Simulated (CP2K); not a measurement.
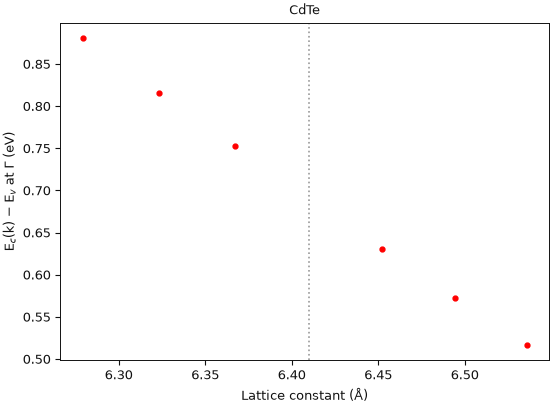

Lowest conduction level at Γ, counted from the valence-band top at Γ. One run is left out (dotted line).

System: zincblende CdTe, space group F-43m (No. 216), 2 atoms in the primitive cell. The cell is scaled uniformly. CP2K; PBEsol, POTENTIAL_UZH Te GTH-PBE-q6, Cd GTH-PBE-q12; DZVP-MOLOPT-PBE-GTH basis, no spin polarisation, no spin-orbit coupling, 7×7×7 k mesh.

| cell | Γ (eV) |
| --- | --- |
| a = 6.279 Å | 0.88 |
| a = 6.323 Å | 0.82 |
| a = 6.367 Å | 0.75 |
| a = 6.452 Å | 0.63 |
| a = 6.494 Å | 0.57 |
| a = 6.536 Å | 0.52 |

**Fill in the row for a = 6.410 Å.**

A fit through the other points against the logarithm of the volume gives 0.69 eV at Γ (a straight line). The run itself gives 0.69 eV, within 0.01 eV of the estimate.

The potentials were made for another functional. The basis of atomic orbitals isn't converged, which shifts gaps and empty levels. Spin-orbit coupling is left out, which matters for Te. LDA, GGA and most meta-GGA functionals understate gaps.

Cost: 7 timed runs behind this (PBEsol single point; inputs of 2 atoms) needed 6.9 to 10 s of wall time each (median 8.2 s), on 2 threads of Arm Neoverse V2. Launch command: `OMP_NUM_THREADS=2 cp2k.psmp -i cdte_eos.inp -o cdte_eos.out`. The hosts were shared with other jobs, which can slow a run.
